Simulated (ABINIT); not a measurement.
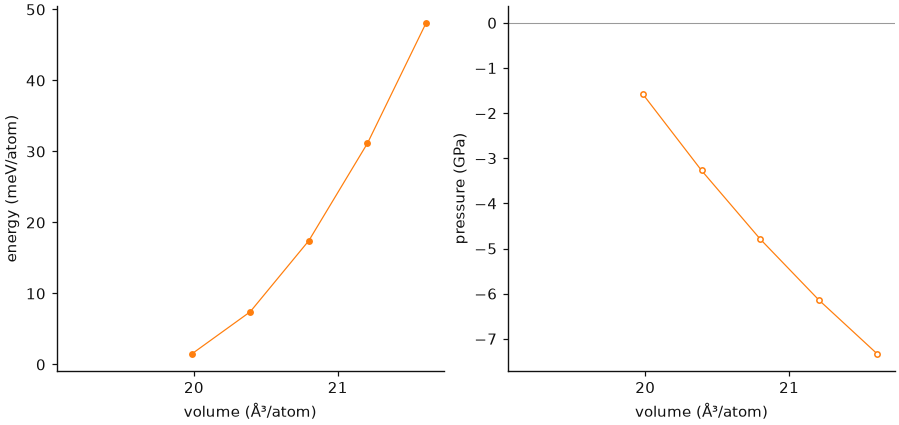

The picture above shows the energy and pressure against volume for ScAs, space group Fm-3m (No. 225).

Cell as given: a = 3.864 Å, b = 3.864 Å, c = 3.864 Å, α = 60.00°, β = 60.00°, γ = 60.00°; 2 atoms.

Computed with ABINIT 10.8.3: plane-wave DFT, no spin polarisation; energies at scaled volumes of the given cell, shape and fractions fixed, counted from the fit's minimum, third-order Birch-Murnaghan fit. Level: BP86 with D2.

```json
{"setting": "k mesh", "value": "8×8×8"}
{"setting": "occupations", "value": "Fermi–Dirac"}
{"setting": "smearing width", "value": "0.05 eV"}
{"setting": "potentials", "value": "JTH PAW PBE v2.0"}
{"setting": "wave cutoff", "value": "408.2 eV"}
{"setting": "program settings", "value": "ecut fine grid 816.342 eV"}
```

The points at volume 19.17 Å³/atom and 19.58 Å³/atom are left out of the plot. What values does the calculation give there?

| volume (Å³/atom) | energy (meV/atom) | pressure (GPa) |
| --- | --- | --- |
| 19.17 | 3.96 | 2.49 |
| 19.58 | 0.13 | 0.34 |

Limits of the calculation: pressures at fixed basis lie under the slope of the energies.

Run time: the BP86+D2 equation of state behind this (2 atoms in its input) took 98 s of wall time on one thread of Arm Neoverse V1. The command was `abinit run.abi > log 2>&1`. The host was shared, so the time is rough.
